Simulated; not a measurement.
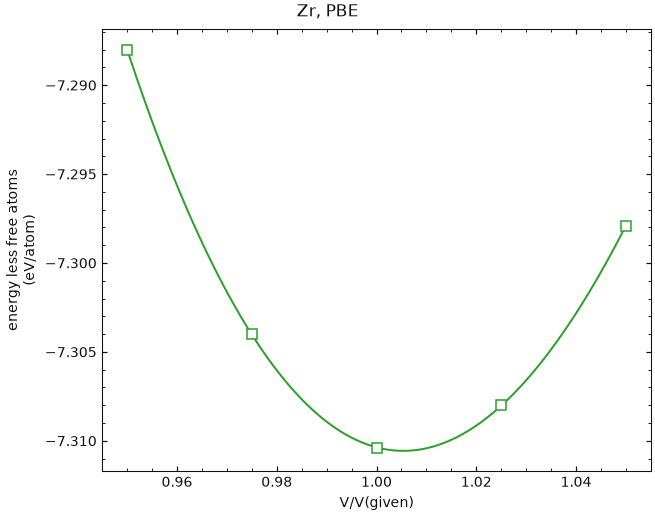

Plotted: energy less free atoms against V/V(given) for Zr, space group P6_3/mmc (No. 194).

Structure:
```cif
data_structure
_symmetry_space_group_name_H-M 'P 1'
_symmetry_Int_Tables_number 1
_cell_length_a 3.2320
_cell_length_b 3.2320
_cell_length_c 5.1470
_cell_angle_alpha 90.000
_cell_angle_beta 90.000
_cell_angle_gamma 120.000
_cell_volume 46.56
loop_
_atom_site_label
_atom_site_type_symbol
_atom_site_fract_x
_atom_site_fract_y
_atom_site_fract_z
_atom_site_occupancy
Zr1 Zr 0.33333 0.66667 0.25000 1
Zr2 Zr 0.66667 0.33333 0.75000 1
```

Method: periodic Kohn-Sham DFT of a crystal at fixed atoms, scaled to the stated factor times the given cell; pressure positive in compression, energy less spherical unpolarised free atoms. Level: PBE.

| setting | value |
| --- | --- |
| method | all-electron LAPW |
| relativity | scalar |
| k mesh | 13×13×7 |
| occupations | Fermi–Dirac |
| smearing width | 0.08 eV |
| basis error target | 1 (meV/atom) |
| nucleus | Gaussian |

V(given) is 23.28 Å³/atom.

From this curve and the settings, what does the calculation give for the pressure at the same points?

The pressure falls from 5.829 GPa at V/V(given) 0.950 to −3.779 GPa at 1.050, and changes sign near 1.006.

| V/V(given) | pressure (GPa) |
| --- | --- |
| 0.950 | 5.829 |
| 0.975 | 3.029 |
| 1.000 | 0.512 |
| 1.025 | −1.749 |
| 1.050 | −3.779 |

Note: the atomic fractions, and in a volume scan the shape, are frozen while scaling, which makes layered, chain and framework solids too stiff.

Run times: 5 timed runs behind this (inputs of 2 atoms) took 11 to 21 s of wall time each (median 11 s), on one thread of Intel Xeon Platinum 8488C (Sapphire Rapids), where recorded. Some hosts were shared with other jobs. The program was a development build.
